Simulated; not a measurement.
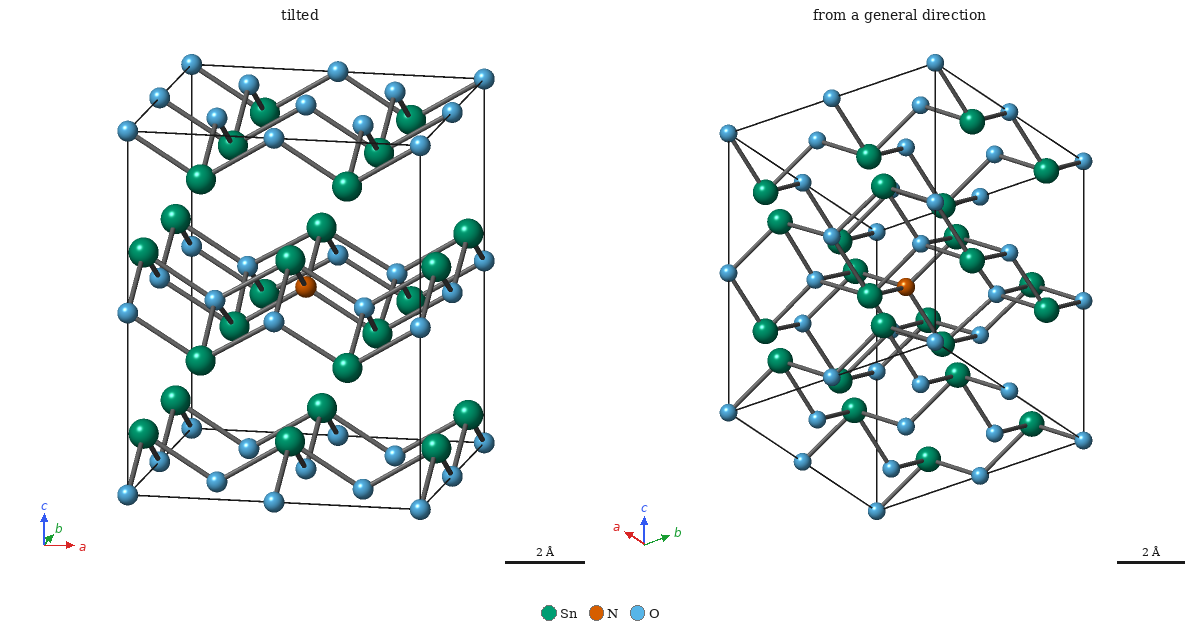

View slightly off an axis and from a general direction, drawn as a ball-and-stick model. One supercell is framed, with atoms on its boundary repeated. The host is SnO, in a cell of 32 sites, and the cell is neutral.

Identify the point defect.

Answer. Nitrogen on an oxygen site (a substitutional impurity). It is bonded to four Sn in a distorted tetrahedral arrangement at about 2.2 Å.

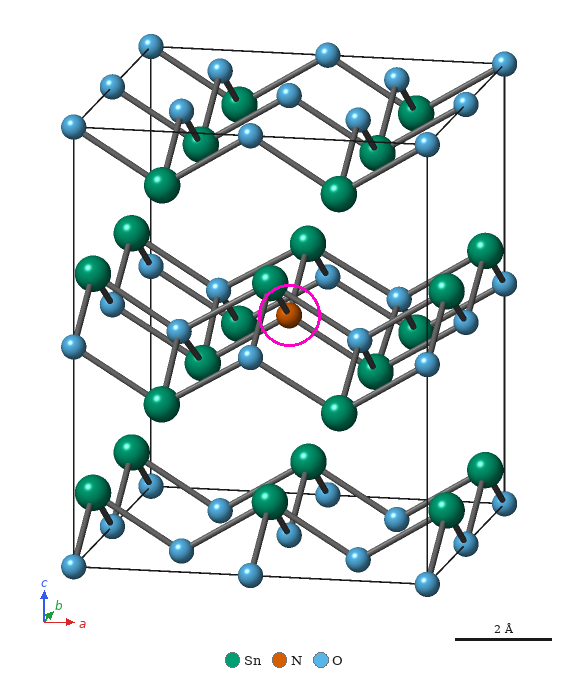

The same cell with a ring at the defect's site.

The atoms were relaxed in the host's cell with DFT PBEsol, scalar-relativistic, plane waves, PAW.

The PBEsol relaxation behind this needed 6.7 min of wall time on 4 threads of Intel Xeon Platinum 8488C (Sapphire Rapids). Shared machine; development build.
